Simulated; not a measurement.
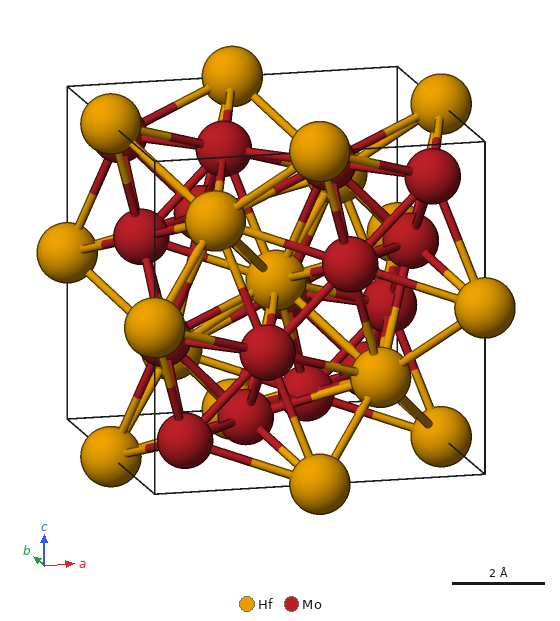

This is crystalline HfMo2 (set up in Fd-3m). Style: ball-and-stick. Shown: the conventional cell (4 times the calculation's cell), slightly off an axis. Lengths and directions refer to the drawn axes.

All numbers below come from DFT PBEsol, scalar-relativistic, plane waves, PAW. Set-up: plane-wave cutoff 420 eV; k-point mesh 8 × 8 × 8; occupations gaussian; smearing width 0.1 eV; no spin polarisation.

Change: All lengths are scaled by +3.2 % (volume +10.0 %), the atoms keeping their fractional coordinates. No relaxation follows.

**What does the calculation give for the changed structure?**

Energy change: +99.3 meV per atom. The pressure goes from 0.0 to −16.6 GPa. All forces vanish by symmetry. Among the bonded contacts that change: Hf–Hf 3.244 → 3.349 Å, Hf–Mo 3.106 → 3.206 Å, Mo–Mo 2.649 → 2.734 Å. The space group stays Fd-3m (No. 227).

The changed structure in the same view:

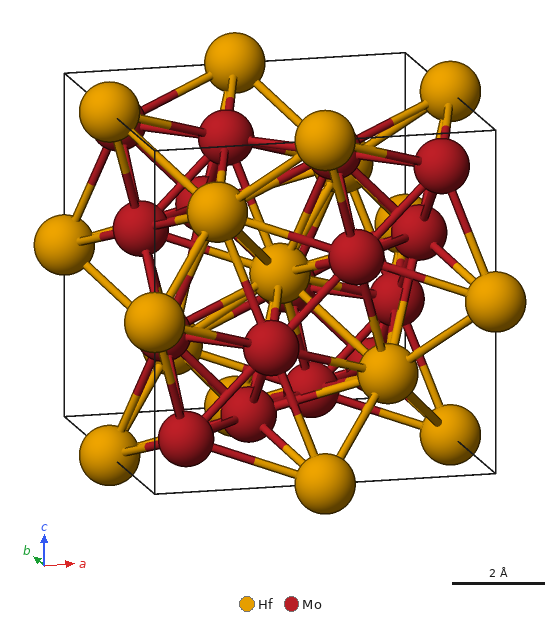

Wall time of the runs with 6 atoms in the input: PBEsol single point, 13 s on one thread of Arm Neoverse V1; PBEsol cell relaxation, 58 s on one thread of Arm Neoverse V2. Each time covers all that its run computed. The hosts were shared, so the times are rough. The program was a development build.
